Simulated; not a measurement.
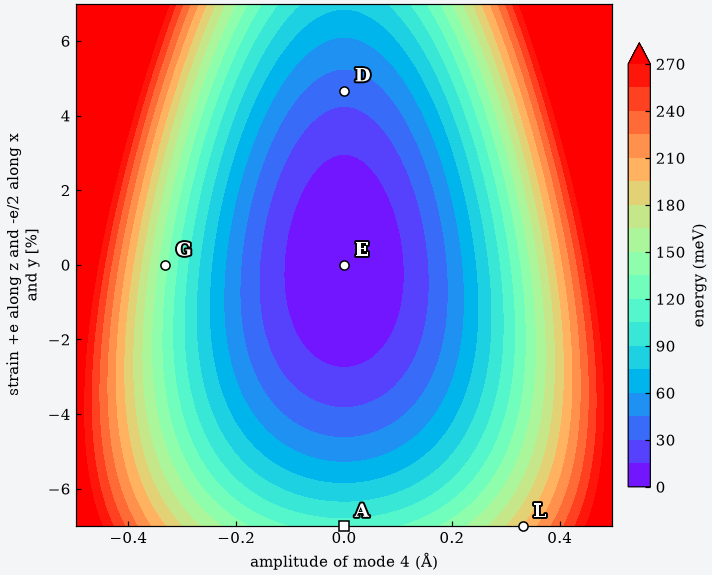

KCl (Fm-3m, No. 225; 4 atoms in the cell). 
- The energy is mapped over a normal mode and a strain (zone-centre modes of the 4-atom cell of this scan, which folds in the wave vector (0, 0, 1/2) of the primitive cell) (x, y and z along the cube axes).
- The first coordinate is: amplitude of mode 4 (92 cm⁻¹), largest displacement in the unstrained cell; the second: strain +e along z and -e/2 along x and y.
- Nothing is relaxed (the pattern is fixed in fractional coordinates).
- The grid has 7 × 7 points; 28 points were computed and 21 follow by symmetry.
- Points are written as (first, second).
- Energies: meV per cell, counted from the lowest grid point.
- All numbers below come from an electronic-structure code, DFT PBE, scalar-relativistic, plane waves, PAW. Settings: cutoff 420 eV, k-mesh 6×6×6, gaussian smearing 0.05 eV, no spin polarisation.

In the figure: filled contours, one colour for all values above the top of the scale, lettered points. Between grid points the surface is interpolated.

Question: Is L the lowest point of the computed grid?

Answer: No. L lies 195 meV above the lowest grid point, which is at (0.000 Å, 0.00 %).

Question: What kind of point is each of E, G: minimum, saddle, maximum or slope?

Answer: E: minimum; G: on a slope. (In these two coordinates alone; a stationary point may lie a little off the grid point.)

Cost: the run behind this (4 atoms in its input) took 13 min of wall time on one thread of Arm Neoverse N1. Command: `dft run input.yaml --threads 1 --pin off --max-ram 2048MiB --backend cpu --events-out ev --progress --plain --runs-dir out`. The host was shared, and the program was a development build.
